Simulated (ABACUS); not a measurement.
**Run report: Ir, band-structure run (part 2 of 2)**

Ir (Fm-3m, 1 atom in the cell); Kohn-Sham DFT of a periodic cell, M06-L, SG15 ONCV 1.2 PBE, no spin polarisation (ABACUS 3.10.1); cutoff 1074.85 eV, 8×8×8 k-mesh, fermi-dirac of 0.05 eV. The structure derives from an entry of the Crystallography Open Database.

Geometry of the input (Å; fractional positions):
```
0.0000  1.9156  1.9156
1.9156  0.0000  1.9156
1.9156  1.9156  0.0000
Ir 0.0000  0.0000  0.0000
```

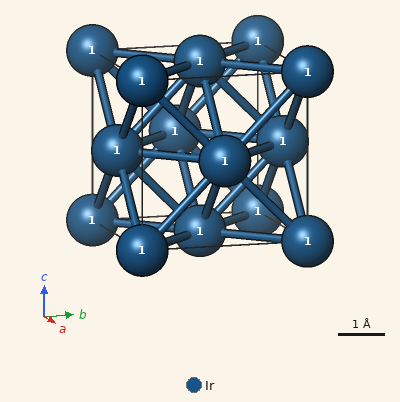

**Figure 1.** The input geometry (ball-and-stick view of the cell 4 times as large as that of the calculation, set on its symmetry axes, seen slightly off an axis; atoms are numbered from 1 in the order of the input).

Output, continued:
```
 SETUP K-POINTS
                                    nspin = 1
                   Input type of k points = Monkhorst-Pack(Gamma)
                                   nkstot = 512
                       right hand lattice = 1
(for reciprocal lattice: )
                             BRAVAIS TYPE = 2
                     BRAVAIS LATTICE NAME = 02. Cubic I (body-centered)
                                    ibrav = 2
                       right hand lattice = 1
(for k-lattice: )
                             BRAVAIS TYPE = 2
                     BRAVAIS LATTICE NAME = 02. Cubic I (body-centered)
                                    ibrav = 2
                       right hand lattice = 1
                        ROTATION MATRICES = 48
                               nkstot_ibz = 29
K-POINTS REDUCTION ACCORDING TO SYMMETRY
     IBZ    DIRECT_X    DIRECT_Y    DIRECT_Z  WEIGHT  ibz2bz
       1  0.00000000  0.00000000  0.00000000  0.0020       0
       2  0.12500000  0.12500000  0.12500000  0.0156       1
       3  0.25000000  0.25000000  0.25000000  0.0156       2
       4  0.37500000  0.37500000  0.37500000  0.0156       3
       5  0.50000000  0.50000000  0.50000000  0.0078       4
       6  0.12500000  0.12500000  0.00000000  0.0117       9
       7  0.25000000  0.25000000  0.12500000  0.0469      10
       8  0.37500000  0.37500000  0.25000000  0.0469      11
       9  0.50000000  0.50000000  0.37500000  0.0469      12
      10  0.50000000  0.37500000  0.37500000  0.0469      13
      11  0.37500000  0.25000000  0.25000000  0.0469      14
      12  0.12500000  0.12500000  0.25000000  0.0234      15
      13  0.25000000  0.25000000  0.00000000  0.0117      18
      14  0.37500000  0.37500000  0.12500000  0.0469      19
      15  0.50000000  0.50000000  0.25000000  0.0469      20
      16 -0.37500000  0.37500000  0.37500000  0.0469      21
      17  0.50000000  0.25000000  0.25000000  0.0234      22
      18  0.37500000  0.37500000  0.00000000  0.0117      27
      19  0.50000000  0.50000000  0.12500000  0.0469      28
      20 -0.25000000  0.37500000  0.37500000  0.0234      29
      21  0.50000000  0.50000000  0.00000000  0.0059      36
      22  0.37500000  0.25000000  0.12500000  0.0469      83
      23  0.50000000  0.37500000  0.25000000  0.0938      84
      24  0.50000000  0.37500000 -0.37500000  0.0469      85
      25  0.50000000  0.37500000  0.12500000  0.0469      92
      26  0.50000000  0.37500000 -0.25000000  0.0938      93
      27 -0.37500000  0.37500000  0.25000000  0.0469      94
      28 -0.12500000  0.50000000  0.37500000  0.0234     101
      29  0.50000000  0.25000000 -0.25000000  0.0117     166

                               nkstot now = 29
[... K-POINTS DIRECT COORDINATES: 29 rows ...]

           k-point number in this process = 29
       minimum distributed K point number = 29
[... stars of the k points ...]

[... K-POINTS CARTESIAN COORDINATES: 29 rows ...]

[... K-POINTS DIRECT COORDINATES: 29 rows ...]

 SETUP PLANE WAVES FOR WAVE FUNCTIONS
     energy cutoff for wavefunc (unit:Ry) = 79
              fft grid for wave functions = [ 30, 30, 30 ]
                    number of plane waves = 1639
                         number of sticks = 187

 PARALLEL PW FOR WAVE FUNCTIONS
     PROC   COLUMNS(POT)             PW
        1             47            411
        2             46            409
        3             47            410
        4             47            409
 --------------- sum -------------------
        4            187           1639

 SETUP NONLOCAL PSEUDOPOTENTIALS IN PLANE WAVE BASIS
 Ir non-local projectors:
 projector 1 L=0
 projector 2 L=0
 projector 3 L=1
 projector 4 L=1
 projector 5 L=2
 projector 6 L=2
 projector 7 L=3
 projector 8 L=3
      TOTAL NUMBER OF NONLOCAL PROJECTORS = 32

 Init Non-Local PseudoPotential table :
 Init Non-Local-Pseudopotential done.

                                     npwx = 295

 -------------------------------------------
 SELF-CONSISTENT
 -------------------------------------------
                                 init_chg = atomic

 PW ALGORITHM --------------- ION=   1  ELEC=   1--------------------------------
 Notice: Threshold on eigenvalues was too large.
 hsover_error=0.17 > DRHO=0.0252034
 Origin diag ethr = 0.01
 New diag ethr = 0.000148256

 Density error is 0.0221367568808
                          Error Threshold = 0.000148255518841
----------------------------------------------------------
     Energy           Rydberg                 eV
----------------------------------------------------------
 E_KohnSham     -212.4990071099      -2891.1973160368
 E_Harris       -213.1707055248      -2900.3362418167
 E_Fermi        1.9631257389         26.7096959396
----------------------------------------------------------

 PW ALGORITHM --------------- ION=   1  ELEC=   2--------------------------------

 Density error is 0.00958876819033
                          Error Threshold = 0.000130216216946
----------------------------------------------------------
     Energy           Rydberg                 eV
----------------------------------------------------------
 E_KohnSham     -212.5113343694      -2891.3650370076
 E_Harris       -211.7232276775      -2880.6422953654
 E_Fermi        1.8950520028         25.7835052444
----------------------------------------------------------

 PW ALGORITHM --------------- ION=   1  ELEC=   3--------------------------------

 Density error is 0.000351139128119
                          Error Threshold = 5.64045187666e-05
----------------------------------------------------------
     Energy           Rydberg                 eV
----------------------------------------------------------
 E_KohnSham     -212.5082741630      -2891.3234007633
 E_Harris       -212.4795486025      -2890.9325694620
 E_Fermi        1.9132786157         26.0314910348
----------------------------------------------------------

 PW ALGORITHM --------------- ION=   1  ELEC=   4--------------------------------

 Density error is 0.0003793861903
                          Error Threshold = 2.06552428306e-06
----------------------------------------------------------
     Energy           Rydberg                 eV
----------------------------------------------------------
 E_KohnSham     -212.5090085112      -2891.3333920827
 E_Harris       -212.6667938073      -2893.4801711702
 E_Fermi        1.9147355713         26.0513139334
----------------------------------------------------------

 PW ALGORITHM --------------- ION=   1  ELEC=   5--------------------------------

 Density error is 1.26038647368e-05
                          Error Threshold = 2.06552428306e-06
----------------------------------------------------------
     Energy           Rydberg                 eV
----------------------------------------------------------
 E_KohnSham     -212.5090407454      -2891.3338306518
 E_Harris       -212.4968108968      -2891.1674350247
 E_Fermi        1.9100600068         25.9876996146
----------------------------------------------------------

 PW ALGORITHM --------------- ION=   1  ELEC=   6--------------------------------

 Density error is 5.47433337976e-06
                          Error Threshold = 7.41403808045e-08
----------------------------------------------------------
     Energy           Rydberg                 eV
----------------------------------------------------------
 E_KohnSham     -212.5090561816      -2891.3340406717
 E_Harris       -212.4892741379      -2891.0648921599
 E_Fermi        1.9094406625         25.9792730026
----------------------------------------------------------

 PW ALGORITHM --------------- ION=   1  ELEC=   7--------------------------------

 Density error is 2.7066556328e-08
                          Error Threshold = 3.22019610574e-08
----------------------------------------------------------
     Energy           Rydberg                 eV
----------------------------------------------------------
 E_KohnSham     -212.5090557988      -2891.3340354642
 E_Harris       -212.5081917056      -2891.3222788726
 E_Fermi        1.9099688017         25.9864587053
----------------------------------------------------------

 PW ALGORITHM --------------- ION=   1  ELEC=   8--------------------------------

 Density error is 4.08442808031e-09
                          Error Threshold = 1.59215037223e-10
----------------------------------------------------------
     Energy           Rydberg                 eV
----------------------------------------------------------
 E_KohnSham     -212.5090558995      -2891.3340368339
 E_KS(sigma->0) -212.5085706121      -2891.3274341605
 E_Harris       -212.5095483353      -2891.3407367670
 E_band         -7.0740091508        -96.2468321550
 E_one_elec     -38.3802702663       -522.1903664015
 E_Hartree      30.0923783890        409.4278124619
 E_xc           -21.2036171219       -288.4900110680
 E_Ewald        -183.0165763256      -2490.0682664794
 E_entropy(-TS) -0.0009705747        -0.0132053468
 E_descf        0.0000000000         0.0000000000
 E_exx          0.0000000000         0.0000000000
 E_Fermi        1.9100362335         25.9873761619
----------------------------------------------------------

 charge density convergence is achieved
 final etot is -2891.3340368 eV
 EFERMI = 25.987376162 eV
The vacuum level is 23.813682885 eV

 STATE ENERGY(eV) AND OCCUPATIONS    NSPIN == 1
 1/29 kpoint (Cartesian) = 0.0000 0.0000 0.0000 (286 pws)
       1       -69.6309     0.00390625
       2       -25.1253     0.00390625
       3       -25.1253     0.00390625
       4       -25.1253     0.00390625
       5        14.8851     0.00390625
       6        22.0356     0.00390625
       7        22.0356     0.00390625
       8        22.0356     0.00390625
       9        24.7538     0.00390625
      10        24.7538     0.00390625
      11        39.6114        0.00000
      12        45.2638        0.00000
      13        45.2638        0.00000
      14        45.2638        0.00000
      15        49.3930        0.00000
      16        60.1933        0.00000
      17        60.1933        0.00000
      18        60.1933        0.00000
      19        64.4447        0.00000

 2/29 kpoint (Cartesian) = 0.032627 0.032627 0.032627 (284 pws)
       1       -69.6213      0.0312500
       2       -25.2425      0.0312500
       3       -25.1415      0.0312500
       4       -25.1415      0.0312500
       5        15.5644      0.0312500
       6        21.7069      0.0312500
       7        22.2999      0.0312500
       8        22.2999      0.0312500
       9        24.6009      0.0312500
      10        24.6009      0.0312500
      11        40.7277        0.00000
      12        42.5705        0.00000
      13        46.4190        0.00000
      14        46.4190        0.00000
      15        52.4531        0.00000
      16        55.9836        0.00000
      17        57.2365        0.00000
      18        57.2365        0.00000
      19        64.4708        0.00000

 3/29 kpoint (Cartesian) = 0.065254 0.065254 0.065254 (281 pws)
       1       -69.5981      0.0312500
       2       -25.5198      0.0312500
       3       -25.1804      0.0312500
       4       -25.1804      0.0312500
       5        17.1039      0.0312500
       6        21.5113      0.0312500
       7        22.4703      0.0312500
       8        22.4703      0.0312500
       9        24.9168      0.0312500
      10        24.9168      0.0312500
      11        39.1928        0.00000
      12        42.3600        0.00000
      13        49.4071        0.00000
      14        49.4071        0.00000
      15        50.0489        0.00000
      16        52.0380        0.00000
      17        52.0380        0.00000
      18        60.0431        0.00000
      19        64.5735        0.00000

 4/29 kpoint (Cartesian) = 0.097881 0.097881 0.097881 (286 pws)
       1       -69.5749      0.0312500
       2       -25.7898      0.0312500
       3       -25.2190      0.0312500
       4       -25.2190      0.0312500
       5        17.8539      0.0312500
       6        22.1039      0.0312500
       7        22.1039      0.0312500
       8        23.2284      0.0312500
       9        26.1354     0.00154009
      10        26.1354     0.00154009
      11        35.9334    1.27279e-88
      12        40.1359        0.00000
      13        47.5150        0.00000
      14        47.5150        0.00000
      15        52.7333        0.00000
      16        53.4973        0.00000
      17        53.4973        0.00000
      18        64.3136        0.00000
      19        64.3136        0.00000

 5/29 kpoint (Cartesian) = 0.13051 0.13051 0.13051 (295 pws)
       1       -69.5653      0.0156250
       2       -25.8996      0.0156250
       3       -25.2349      0.0156250
       4       -25.2349      0.0156250
       5        17.8621      0.0156250
       6        21.9029      0.0156250
       7        21.9029      0.0156250
       8        25.1045      0.0156250
       9        26.8366    6.56886e-10
      10        26.8366    6.56886e-10
      11        33.5685    2.21199e-68
      12        38.9933        0.00000
      13        45.7911        0.00000
      14        45.7911        0.00000
      15        55.7846        0.00000
      16        55.7846        0.00000
      17        56.7070        0.00000
      18        62.0330        0.00000
      19        63.7224        0.00000

 6/29 kpoint (Cartesian) = 0.0000 0.0000 0.065254 (283 pws)
       1       -69.6181      0.0234375
       2       -25.2388      0.0234375
       3       -25.1681      0.0234375
       4       -25.1681      0.0234375
       5        15.7937      0.0234375
       6        21.3674      0.0234375
       7        22.5583      0.0234375
       8        22.5583      0.0234375
       9        23.9765      0.0234375
      10        25.0220      0.0234375
      11        41.1807        0.00000
      12        43.4279        0.00000
      13        45.6311        0.00000
      14        45.6311        0.00000
      15        54.3630        0.00000
      16        55.4615        0.00000
      17        55.4615        0.00000
      18        58.1423        0.00000
      19        60.5373        0.00000

[... levels at 23 further k points ...]

------------------------------------------------------------------------------------------
 TOTAL-FORCE (eV/Angstrom)
------------------------------------------------------------------------------------------
                       Ir1         0.0000000000         0.0000000000         0.0000000000
------------------------------------------------------------------------------------------

----------------------------------------------------------------
 TOTAL-STRESS (KBAR)
----------------------------------------------------------------
        76.9237127526        -0.0000000000        -0.0000000000
         0.0000000000        76.9237127526        -0.0000000000
         0.0000000000        -0.0000000000        76.9237127526
----------------------------------------------------------------
 TOTAL-PRESSURE: 76.923713 KBAR

 --------------------------------------------
 !FINAL_ETOT_IS -2891.3340368338722328 eV
 --------------------------------------------
```

Standard output:
```
ABACUS v3.10.1

               Atomic-orbital Based Ab-initio Computation at UStc

 dft_functional readin is: MGGA_X_M06_L+MGGA_C_M06_L
 dft_functional in pseudopot file is: PBE
 Please make sure this is what you need

%%%%%%%%%%%%%%%%%%%%%%%%%%%%%%%%%%%%%%%%%%%%%%%%%%%%%%%%%%%%%%%%%%%%%%%%%%%%%%%%%%%%%%%%%%%%%%%%%%%%%%%%%
 Warning: the number of valence electrons in pseudopotential > 9 for Ir: [Xe] 4f14 5d7 6s2
 Pseudopotentials with additional electrons can yield (more) accurate outcomes, but may be less efficient.
 If you're confident that your chosen pseudopotential is appropriate, you can safely ignore this warning.
%%%%%%%%%%%%%%%%%%%%%%%%%%%%%%%%%%%%%%%%%%%%%%%%%%%%%%%%%%%%%%%%%%%%%%%%%%%%%%%%%%%%%%%%%%%%%%%%%%%%%%%%%

 UNIFORM GRID DIM        : 30 * 30 * 30
 UNIFORM GRID DIM(BIG)   : 30 * 30 * 30
func,idMGGA_X_M06_L 203
func,idMGGA_C_M06_L 233
 ---------------------------------------------------------
 Self-consistent calculations for electrons
 ---------------------------------------------------------
 SPIN    KPOINTS         PROCESSORS  THREADS
 1       29              4           4
 ---------------------------------------------------------
 Use plane wave basis
 ---------------------------------------------------------
 ELEMENT NATOM       XC
 Ir      1
 ---------------------------------------------------------
 Initial plane wave basis and FFT box
 ---------------------------------------------------------
 -------------------------------------------
 SELF-CONSISTENT :
 -------------------------------------------
 START CHARGE      : atomic
 ITER       ETOT/eV          EDIFF/eV         DRHO         DKIN
 DA1     -2.89119732e+03   0.00000000e+00   2.2137e-02   3.9513e-01
 DA2     -2.89136504e+03  -1.67720971e-01   9.5888e-03   2.2254e-01
 DA3     -2.89132340e+03   4.16362443e-02   3.5114e-04   8.3439e-03
 DA4     -2.89133339e+03  -9.99131940e-03   3.7939e-04   2.4328e-02
 DA5     -2.89133383e+03  -4.38569053e-04   1.2604e-05   4.5630e-03
 DA6     -2.89133404e+03  -2.10019891e-04   5.4743e-06   3.7253e-03
 DA7     -2.89133404e+03   5.20748562e-06   2.7067e-08   6.1800e-05
 DA8     -2.89133404e+03  -1.36970621e-06   4.0844e-09   8.0097e-05
----------------------------------------------------------------
 TOTAL-STRESS (KBAR)
----------------------------------------------------------------
        76.9237127526        -0.0000000000        -0.0000000000
         0.0000000000        76.9237127526        -0.0000000000
         0.0000000000        -0.0000000000        76.9237127526
----------------------------------------------------------------
 TOTAL-PRESSURE: 76.923713 KBAR
```

Results in brief:

| quantity | value |
| --- | --- |
| outcome | converged |
| space group (tolerance 0.01 Å) | Fm-3m (225) |
| electrons treated | 17 |
| free energy | −2891.3340 eV |
| Fermi energy of the self-consistent step | 25.987 eV |
| gap on the k-point mesh | none (metallic) |
| pressure | 7.69 GPa |
| largest force (length of the vector) | under 0.001 eV/Å |

Remarks:

Spin–orbit coupling is left out, which matters for Ir. The cell is under a pressure of 7.7 GPa at this level, so it is not at its volume of zero pressure.

Hardware: 4 MPI ranks of Intel Xeon Platinum 8488C (Sapphire Rapids). The host was shared with other jobs.
